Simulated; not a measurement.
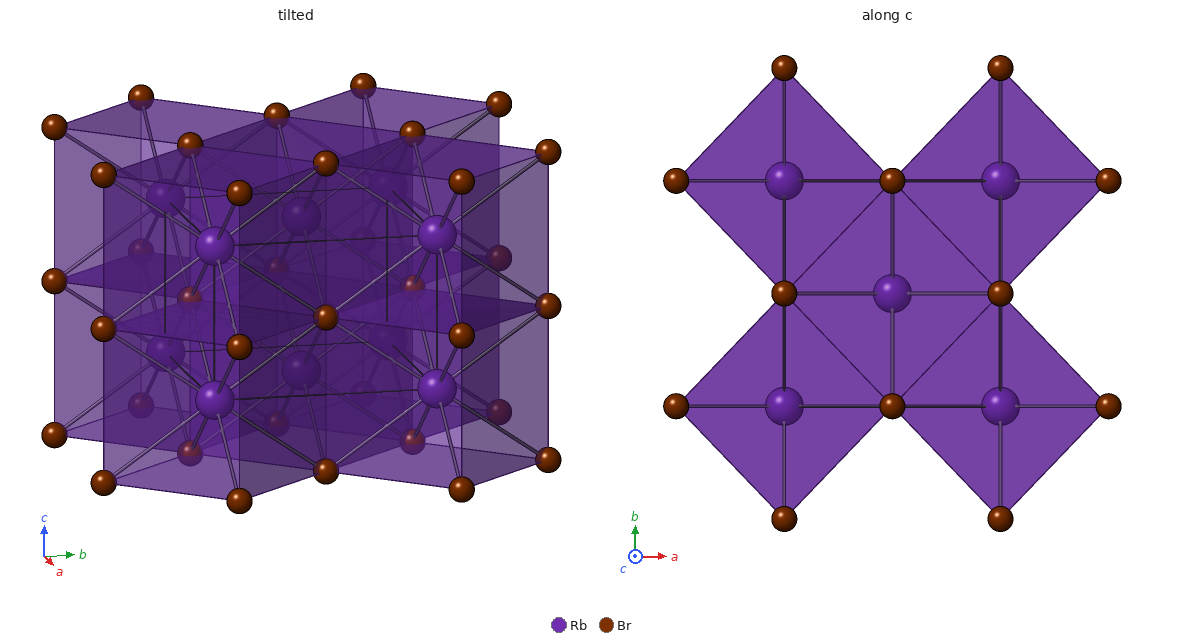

The crystal in a polyhedral representation, seen slightly off an axis and along the c axis. One conventional unit cell is framed, with atoms on its boundary repeated. A few atoms beyond the faces are included.

RbBr, space group Cmmm (No. 65), a = 5.711 Å, b = 5.954 Å, c = 4.124 Å, α = 90.00°, β = 90.00°, γ = 90.00°. The structure was taken from a structure listed in the Materials Project. The cell was then strained or its atoms displaced on purpose. It was run through an electronic-structure code as a DFT input.

This one geometry was computed with an electronic-structure code (DFT, plane waves, PAW) at three levels of theory: r2SCAN, PBE and HSE06. It was relaxed with r2SCAN and then strained.

**How does the band gap change with the level of theory?**

PBE: a gap of 4.09 eV, indirect; r2SCAN: a gap of 4.84 eV, indirect; HSE06: a gap of 5.27 eV, indirect.

**Collect the results in a table.**

| level | cutoff (eV) | k-mesh of the run's cell | gap (eV) | pressure (GPa) |
| --- | --- | --- | --- | --- |
| r2SCAN | 500 | 6×6×6 | 4.84 | 0.1 |
| PBE | 420 | 6×6×6 | 4.09 | 0.9 |
| HSE06 | 420 | 4×4×4 | 5.27 | 0.5 |

Gaps are taken on the k-mesh or band path of each run.

Wall times with 2 atoms in the input: PBE single point, 2.1 s; r2SCAN single point, 4.5 s; HSE06 single point, 25 s. They ran on 4 threads of Arm Neoverse N1. The times give a sense of scale, and aren't a controlled comparison. The hosts were shared with other jobs. The program was a development build.
